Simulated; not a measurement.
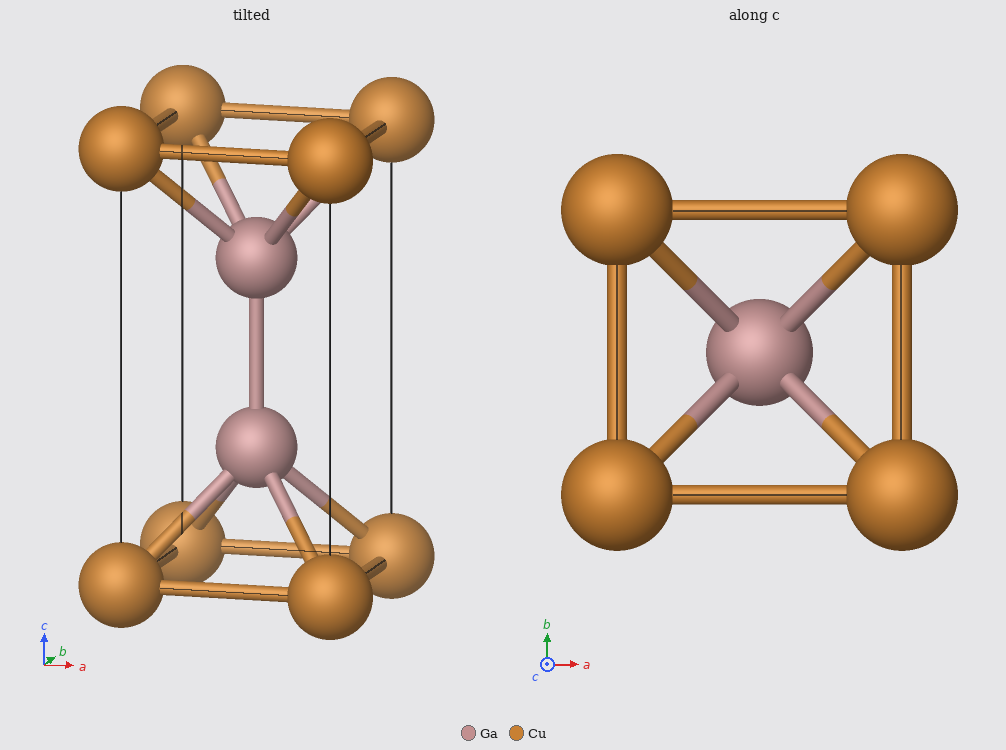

A ball-and-stick rendering, viewed slightly off an axis and along the c axis. Atoms at the boundary of the conventional unit cell (the box) are drawn once for each face, edge or corner they touch. Cell: a = 2.86 Å, b = 2.86 Å, c = 5.85 Å, α = 90.00°, β = 90.00°, γ = 90.00°.

The structure comes from a structure as deposited in the Crystallography Open Database. Earlier steps of the study may have refined or changed the cell and positions. It was run through an electronic-structure code as a DFT input.

What is this?

The compound is Ga2Cu. It belongs to space group P4/mmm (No. 123) and has a primitive tetragonal lattice. Cell content 2 Ga, 1 Cu; Z = 1. Taking every contact within bonding distance, one finds Ga 5 and Cu 12.

Electronic-structure method: DFT PBE, scalar-relativistic, plane waves, PAW. Parameters: wavefunction cutoff 420 eV, k-mesh 16×16×8, Gaussian smearing of 0.1 eV, no spin polarisation.

How large a gap does the method give, if there is one?

No gap: in this calculation bands cross the Fermi level.

State the Bader charges by element.

Ga +0.11 e; Cu -0.22 e.

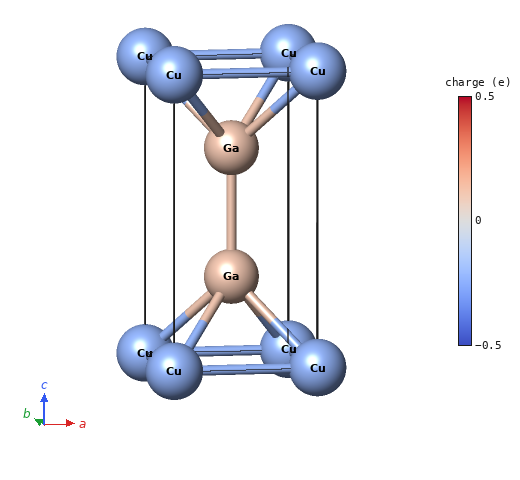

The atoms coloured by those charges. The run's cell of 3 atoms is drawn.

Does this geometry sit at a stationary point of the energy?

Yes. All forces vanish to within 0.01 eV/Å. The pressure is 0.0 GPa, close to zero.

Run time: the PBE single point behind this (3 atoms in its input) took 25 s of wall time on one thread of AMD EPYC 9R45 (Zen 5), with a peak memory of 0.67 GiB. Launch command: `dft run input.yaml --threads 1 --pin off --max-ram 2560MiB --backend cpu --events-out ev --progress --plain --runs-dir out`. The host was shared, so the time is rough. The program was a development build.
